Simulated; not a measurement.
# RbBr: what the fields show

The calculation's input:

```
crystal:
  lattice:
    - [0.2460945, 3.659713125, 3.659713125]
    - [3.476616075, 0.32869725, 3.577110375]
    - [3.476616075, 3.577110375, 0.32869725]
  atoms:
    - { symbol: Rb, position: [0.0288091012, -0.0212122274, -0.0212122274] }
    - { symbol: Br, position: [0.4711908988, 0.5212122274, 0.5212122274] }
basis:
  ecutwfc: 420
kpoints:
  mp_grid: { grid: [6, 6, 6] }
hamiltonian:
  xc: pbe
scf:
  occupations: { method: gaussian, width: 0.02 }
output:
  forces: true
  stress: true
  eigenvalues: true
  write_density: true
  write_potential: true
  elf: true
  volumetric_format: npy
```

Run with:

```sh
dft run input.yaml --threads 1 --pin off --max-ram 1331MiB --backend cpu --events-out ev --progress --plain --runs-dir out
```

Below, planes, directions and counts refer to the conventional cell (a = 8.07 Å, b = 4.59 Å, c = 5.18 Å, α = 90.00°, β = 124.04°, γ = 90.00°).

Space group Cm; changed on purpose from its base cell (strained and moved within a subgroup); not relaxed (largest force 0.6 eV/Å).

Theory: DFT PBE, scalar-relativistic, plane waves, PAW.

Core electrons are frozen (PAW), and the valence fields are smoothed inside the atomic spheres.

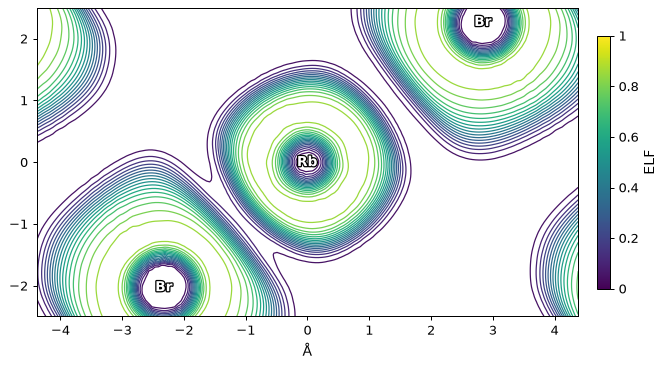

Figure 1. ELF on the (010) plane of the conventional cell.

**What do the fields say about this system?**

- Atoms in the plane: Rb and Br.
- Rb–Br (3.08 Å): the ELF is about 0.10 at the midpoint (an ionic contact with no shared pair).
- The features right at Rb lie inside the PAW spheres, where the map follows smoothed inner orbitals and isn't to be read closely.

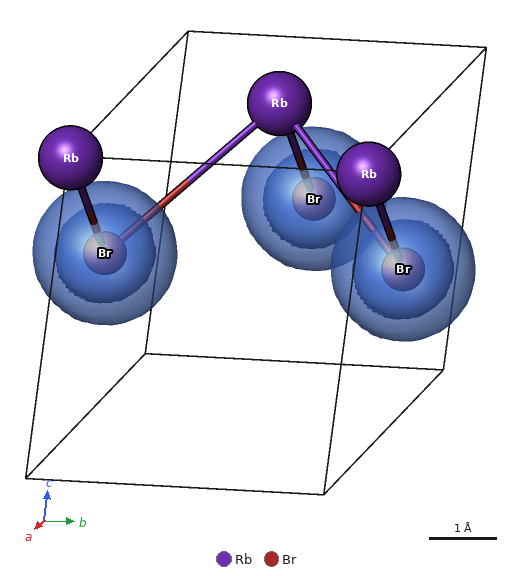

Figure 2. Isosurface of the electron localisation function at 0.85 (blue), seen slightly off an axis. Only the valence region is drawn (cores and ρ < 0.01 e/Å³ removed). Sticks mark near contacts.

**Identify the bonds, lone pairs and shells in this picture.**

The surface consists of two regions wrapped around Br (the valence shell of each), counted in one cell of 4 atoms. Any copies at cell faces, edges or corners count once.


 Rb–Br (3.44 Å): the ELF is about 0.05 at the midpoint: an ionic contact with no shared pair.

**Does the calculation make it a metal, or give it a gap?**

It is gapped, with a Kohn–Sham gap of 4.2 eV at the computed k-points, an upper bound to the gap of this method.

Run time: the PBE single point behind this (2 atoms in its input) took 17 s on one thread (processor not recorded). The program was a development build.
